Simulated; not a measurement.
A series of calculations on TaAs2

### Relaxation

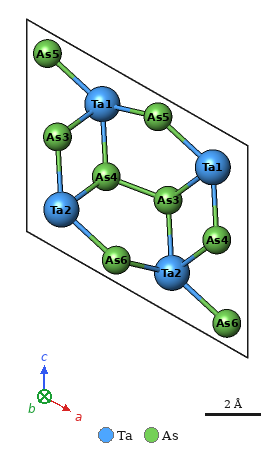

This is the input geometry for a relaxation of crystalline TaAs2 (set up in C2/m). Style: ball-and-stick. Shown: the conventional cell (2 times the calculation's cell), along the b axis. Lengths and directions refer to the drawn axes.

Level of theory: DFT PBE, scalar-relativistic, plane waves, PAW.

Input
```yaml
crystal:
  lattice:
    - [4.683749572, -1.7099525662, 0.0]
    - [4.683749572, 1.7099525662, 0.0]
    - [-3.8745662758, 0.0, 6.7702717248]
  atoms:
    - { symbol: Ta, position: [0.84251006, 0.84251006, 0.80383671] }
    - { symbol: Ta, position: [0.15748994, 0.15748994, 0.19616329] }
    - { symbol: As, position: [0.13975319, 0.13975319, 0.52783753] }
    - { symbol: As, position: [0.86024681, 0.86024681, 0.47216247] }
    - { symbol: As, position: [0.5943456, 0.5943456, 0.89408287] }
    - { symbol: As, position: [0.4056544, 0.4056544, 0.10591713] }
basis:
  ecutwfc: 420
kpoints:
  mp_grid: { grid: [12, 12, 6] }
hamiltonian:
  xc: pbe
scf:
  occupations: { method: gaussian, width: 0.1 }
output:
  forces: true
  stress: true
  eigenvalues: true
  write_density: true
  write_potential: true
  elf: true
  volumetric_format: npy
relax:
  adjacent_minimum: "off"
  f_tol: 0.005
  max_steps: 80
  cell: { stress_tol: 0.05 }
```

Command:
```bash
dft run input.yaml --threads 2 --pin off --max-ram 5120MiB --backend cpu --events-out ev --progress --plain --runs-dir out
```

### Predict the outcome.

The largest moves relative to the cell, 0.012 Å, are those of As5 and As6. As5 goes roughly along −c. Largest moves by element: As 0.012 Å, Ta 0.005 Å. The drawn cell changes as follows: a 9.367 → 9.436 Å (+0.7 %), b 3.420 → 3.419 Å (0.0 %), c 7.801 → 7.840 Å (+0.5 %); the volume changes by +1.3 %. Some distances before and after: As3–As4 2.432 → 2.465 Å, Ta1–As6 2.728 → 2.742 Å, Ta1–As5 2.708 → 2.722 Å, Ta1–As3 2.665 → 2.679 Å. The space group stays C2/m (No. 12). After 3 accepted moves (5 points after the start) the energy has fallen by 2.5 meV per atom. The largest force component goes from 0.15 to 0.0024 eV/Å. Pressure: 2.12 GPa at the start and 0.00 GPa at the end. The line search rejected the trial step at point 1 of the run, counted from 0. At 1 point the geometry stayed and the basis and grid were re-selected for the new cell (energy shift of 0.1 meV per atom at most each time).

### Relaxation

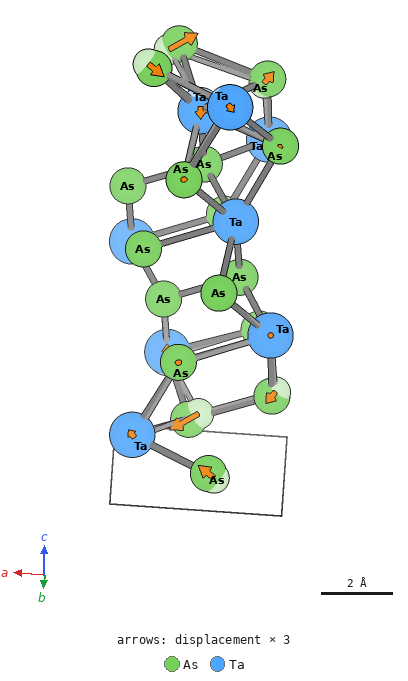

A relaxation of a slab of composition TaAs₂ (cut from the C2/m phase). The starting structure is drawn faded, the final one solid; orange arrows show the displacements, 3 times their true length.

The picture is a ball-and-stick view of the cell of the calculation, outlined in the plane, without the vacuum (origin shifted), seen from a free direction.

Case: (1 1 0) slab, atoms relaxed. The slab is the (1 1 0) face of TaAs2.

Level of theory: DFT PBE, scalar-relativistic, plane waves, PAW.

Input file:
```yaml
crystal:
  lattice:
    - [5.0181010298, 0.0, 0.0]
    - [-1.3648030587, 6.9363998707, 0.0]
    - [0.0, 0.0, 27.0251235867]
  atoms:
    - { symbol: As, position: [0.8272661569, 0.8400768851, 0.277519545] }
    - { symbol: Ta, position: [0.2939135667, 0.7299553407, 0.3065283549] }
    - { symbol: As, position: [0.9321778928, 0.3964314932, 0.3084620305] }
    - { symbol: As, position: [0.4839434164, 0.4266843027, 0.3412581755] }
    - { symbol: Ta, position: [0.1222077425, 0.0931604552, 0.343191851] }
    - { symbol: As, position: [0.5888551524, 0.9830389108, 0.372200661] }
    - { symbol: As, position: [0.0353268115, 0.751634783, 0.3942794763] }
    - { symbol: Ta, position: [0.5019742214, 0.6415132386, 0.4232882863] }
    - { symbol: As, position: [0.1402385474, 0.3079893911, 0.4252219618] }
    - { symbol: As, position: [0.6920040711, 0.3382422007, 0.4580181068] }
    - { symbol: Ta, position: [0.3302683971, 0.0047183531, 0.4599517824] }
    - { symbol: As, position: [0.796915807, 0.8945968087, 0.4889605923] }
    - { symbol: As, position: [0.2433874661, 0.663192681, 0.5110394077] }
    - { symbol: Ta, position: [0.710034876, 0.5530711366, 0.5400482176] }
    - { symbol: As, position: [0.3482992021, 0.219547289, 0.5419818932] }
    - { symbol: As, position: [0.9000647257, 0.2498000986, 0.5747780382] }
    - { symbol: Ta, position: [0.5383290517, 0.9162762511, 0.5767117137] }
    - { symbol: As, position: [0.0049764616, 0.8061547067, 0.6057205237] }
    - { symbol: As, position: [0.4514481207, 0.5747505789, 0.627799339] }
    - { symbol: Ta, position: [0.9180955306, 0.4646290345, 0.656808149] }
    - { symbol: As, position: [0.5563598567, 0.131105187, 0.6587418245] }
    - { symbol: As, position: [0.1081253803, 0.1613579965, 0.6915379695] }
    - { symbol: Ta, position: [0.7463897064, 0.827834149, 0.6934716451] }
    - { symbol: As, position: [0.2130371163, 0.7177126046, 0.722480455] }
basis:
  ecutwfc: 420
kpoints:
  mp_grid: { grid: [7, 5, 1] }
hamiltonian:
  xc: pbe
scf:
  occupations: { method: gaussian, width: 0.1 }
output:
  forces: true
  eigenvalues: true
  write_density: true
  write_potential: true
  elf: true
  volumetric_format: npy
relax:
  adjacent_minimum: "off"
  f_tol: 0.02
  max_steps: 60
efield:
  axis: 3
  dipole_correction: true
  ramp_width: 0.04
```

Run as
```bash
dft run input.yaml --threads 2 --pin off --max-ram 5120MiB --backend cpu --events-out ev --progress --plain --runs-dir out
```

> What happened in the run?

Over 4 accepted moves (6 points after the start) the energy falls by 0.616 eV per cell of the calculation. The largest force component goes from 0.96 to 0.0098 eV/Å. The line search rejected the trial steps at points 3, 5 of the run, counted from 0. The largest moves relative to the layer's centre, 0.34 Å, are those of As3 and As22. As3 goes at 57° to the normal (−c side). By element the largest moves are As 0.34 Å, Ta 0.13 Å. The cell stays as it was. Some distances before and after: As21–As22 2.465 → 2.658 Å, As21–As22 (another image) 2.876 → 2.718 Å, Ta14–Ta20 3.419 → 3.315 Å, Ta17–Ta23 3.419 → 3.320 Å. Among the angles between lasting bonds that change: As4–As3–Ta5 114.5° → 105.8°, Ta17–As21–Ta20 115.2° → 107.4°, Ta2–As3–As4 113.9° → 108.2°.

### A change

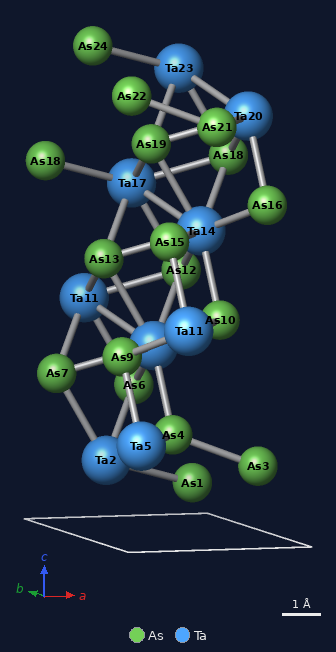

The starting point is a (1 1 0) slab of TaAs$_{2}$ as cut from the relaxed bulk. Style: ball-and-stick. Shown: the cell of the calculation, outlined in the plane, without the vacuum, slightly off an axis.

Computed with DFT PBE, scalar-relativistic, plane waves, PAW. (plane-wave cutoff 420 eV; occupations gaussian; smearing width 0.1 eV; no spin polarisation) The k-mesh is chosen for each cell (7×5×11, 7×5×1).

Now this is done to it. The atoms of the slab are relaxed at the bulk's in-plane cell.

> What is the effect?

The surface energy (mean of the two faces) falls from 1.48 to 1.33 J/m². The top spacing, between the As and TaAs planes, goes from 0.81 to 0.63 Å (−22.1 %), the bottom one (As to TaAs) from 0.81 to 0.63 Å (−22.1 %). The lattice vectors keep their values. The largest moves relative to the layer's centre, 0.34 Å, are those of As atoms. Largest moves by element: As 0.34 Å, Ta 0.13 Å. Among the bonded contacts that change: As–As 2.465 → 2.450 to 2.658 Å, As–As 2.876 → 2.718 Å, As–Ta 2.722 → 2.628 to 2.757 Å, As–Ta 2.681 → 2.589 to 2.768 Å.

Drawn alike, the variant:

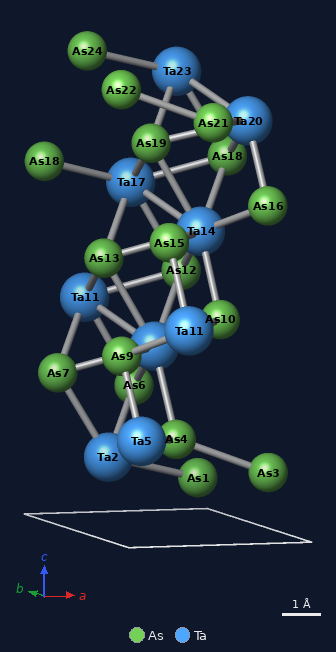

Wall-clock times, where recorded: PBE single point (2 runs, 6 to 24 atoms), 56 s to 9.4 min each; PBE relaxation (24 atoms), 65 min. They ran on 2 threads of Intel Xeon at 2.5 GHz (Skylake/Cascade Lake). This isn't a like-for-like benchmark. The hosts were shared with other jobs. The program was a development build.
